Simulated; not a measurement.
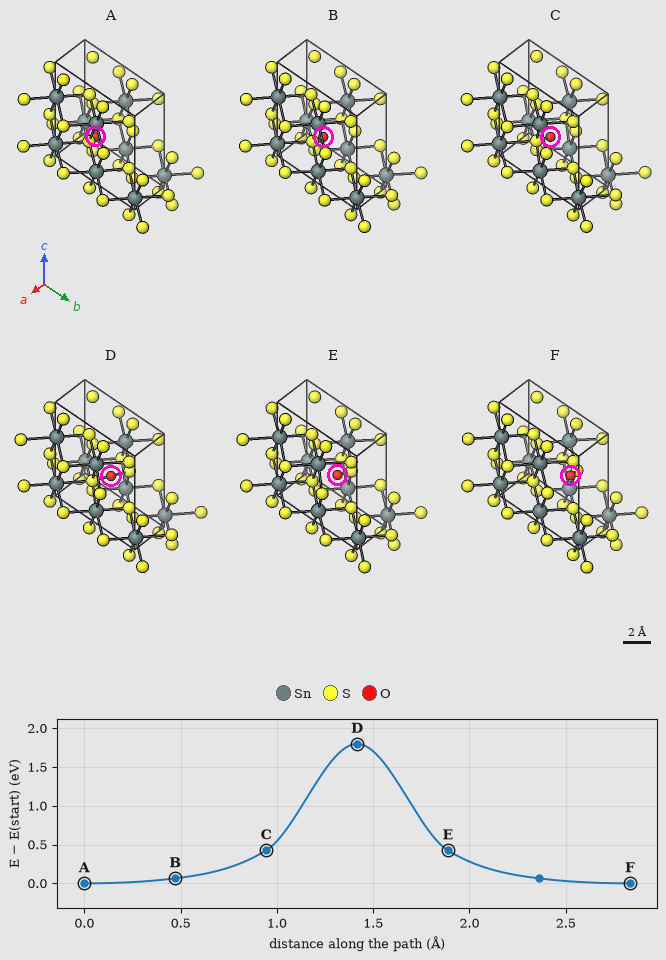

NEB run on a defect cell of composition Sn₄S₈O (13 atoms in the cell). Images are numbered from 0 (start) to 6 (end). Frames A to F are images 0, 1, 2, 3, 4, 6. A ball-and-stick model of the simulation cell (origin moved), seen slightly off an axis. The moving atom is ringed, with any periodic copies. Bonds to atoms that aren't drawn are left out.

Level of theory: DFT PBE, scalar-relativistic, plane waves, PAW.

Input file:
```yaml
crystal:
  lattice:
    - [0.0, 0.0, -6.8276761507]
    - [-3.7031249148, 6.4140004992, 0.0]
    - [7.4062498296, 0.0, 0.0]
  atoms:
    - { symbol: Sn, position: [0.0079004276, 0.0048928089, 0.0097884968] }
    - { symbol: Sn, position: [-0.0030460589, 0.4999939633, -2.0278e-06] }
    - { symbol: Sn, position: [0.0079471879, 0.0049027224, 0.4951218104] }
    - { symbol: Sn, position: [0.0079586739, 0.4903050348, 0.4951540012] }
    - { symbol: S, position: [0.7835327009, 0.3324306955, 0.1676416766] }
    - { symbol: S, position: [0.7835280257, 0.8352122108, 0.1676244074] }
    - { symbol: S, position: [0.7835673219, 0.3324114233, 0.6647723944] }
    - { symbol: S, position: [0.7978575306, 0.8333826604, 0.6666686945] }
    - { symbol: S, position: [0.2285575735, 0.1666727033, 0.3333180745] }
    - { symbol: S, position: [0.215743036, 0.665032934, 0.3300373138] }
    - { symbol: S, position: [0.2157017923, 0.170004203, 0.8350351678] }
    - { symbol: S, position: [0.2157079064, 0.6650411804, 0.8350355784] }
    - { symbol: O, position: [0.5776532466, -0.166632138, -0.3333852333] }
basis:
  ecutwfc: 420
  xc_grid: 2
kpoints:
  mp_grid: { grid: [2, 2, 2], shift: [0.0, 0.0, 0.0] }
hamiltonian:
  xc: pbe
scf:
  occupations: { method: gaussian, width: 0.02 }
output:
  forces: true
neb:
  images: 5
  f_tol: 0.05
  max_iterations: 70
  order_check: false
  final_atoms:
    - { symbol: Sn, position: [-0.0079004276, -0.0048956879, 0.0048928089] }
    - { symbol: Sn, position: [-0.0079471879, 0.509780912, 0.0049027224] }
    - { symbol: Sn, position: [-0.0079586739, -0.0048489665, 0.4903050348] }
    - { symbol: Sn, position: [0.0030460589, 0.4999959912, 0.4999939633] }
    - { symbol: S, position: [0.7842982077, 0.3349690353, 0.170004203] }
    - { symbol: S, position: [0.7714424265, 0.8333546288, 0.1666727033] }
    - { symbol: S, position: [0.784256964, 0.3349956203, 0.665032934] }
    - { symbol: S, position: [0.7842920936, 0.830005602, 0.6650411804] }
    - { symbol: S, position: [0.2164672991, 0.1647890189, 0.3324306955] }
    - { symbol: S, position: [0.2164326781, 0.6676390289, 0.3324114233] }
    - { symbol: S, position: [0.2021424694, 0.1667139659, 0.8333826604] }
    - { symbol: S, position: [0.2164719743, 0.6675878033, 0.8352122108] }
    - { symbol: O, position: [0.4223467534, 0.1667530953, -0.166632138] }
```

Command:
```bash
dft run input.yaml --threads 4 --pin off --max-ram 8192MiB --backend cpu --events-out ev --progress --plain --runs-dir out
```

Question: What happens along the path, and what is the barrier?

Answer: The O atom travels furthest, 2.39 Å from end to end, along [−1 2 1], on a path that bends up to 0.22 Å away from the straight line. At the highest image its nearest neighbour (S) is 1.96 Å away, against 1.50 Å at the start, and the surrounding atoms stand up to 0.30 Å off the mean of their end positions. Breaking: O–S (1.50 → 3.28 Å). Forming: O–S (3.28 → 1.50 Å). The barrier is about 1.80 eV in both directions, with image 3 at the top; the ends have the same energy. The band converged in 8 iterations, with a climbing image at the top.

Limits of the set-up: the periodic images lie only 6.8 Å apart, so the values are limited by the cell's size.

Cost: 100 s on 4 threads of AMD EPYC 7R13 Processor (Zen 3), on a shared host, peak memory 1.5 GiB.
